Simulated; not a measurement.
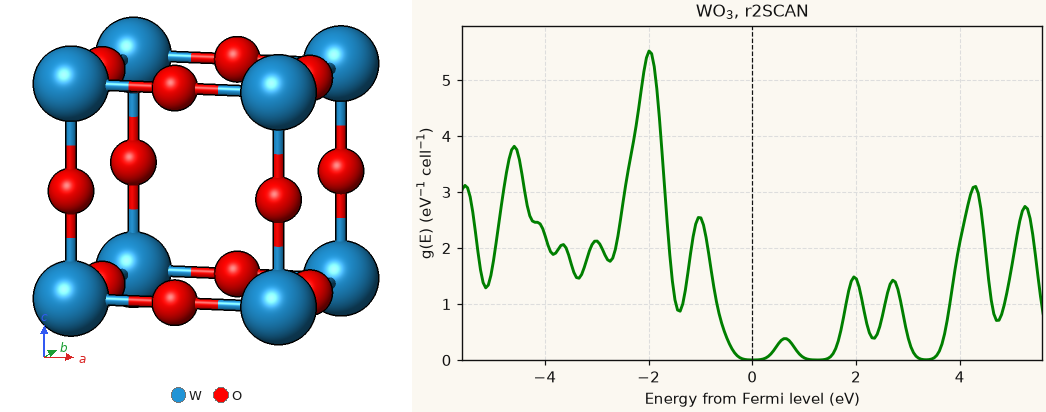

Density of states, beside the structure. Energies are counted from the Fermi level, put mid-gap where there is a gap. The curve is built from the levels of the k mesh with Gaussians 0.4 eV wide, which also blur the band edges.

System: WO$_{3}$, space group Pm-3m, 4 atoms in the cell, hydrostatic strain −4.8%; a = 3.61 Å, b = 3.61 Å, c = 3.61 Å, α = 90.00°, β = 90.00°, γ = 90.00°.

Computed with an electronic-structure code: DFT, r2SCAN, plane waves, PAW, no spin polarisation, 6×6×6 k mesh, 500 eV cutoff.

### Metal or insulator, going by the density of states?

There is a gap; over the k points computed it is 1.18 eV (indirect; the smallest direct gap is 2.24 eV).

### Where is the tallest peak of the filled states in the window?

Within the window shown, the tallest peak of the filled states lies 1.4 eV under the valence-band top, at about 5.5 states per eV and cell.

The cell is at 53 GPa in this functional. Spin-orbit coupling is left out, which matters for W.

Timing: the r2SCAN single point behind this (4 atoms in its input) needed 2.3 s on 4 threads of Arm Neoverse N1. Command: `dft run input.yaml --threads 4 --pin off --max-ram 3686MiB --backend cpu --events-out ev --progress --plain --runs-dir out`. The host was shared, so the time is rough. The program was a development build.
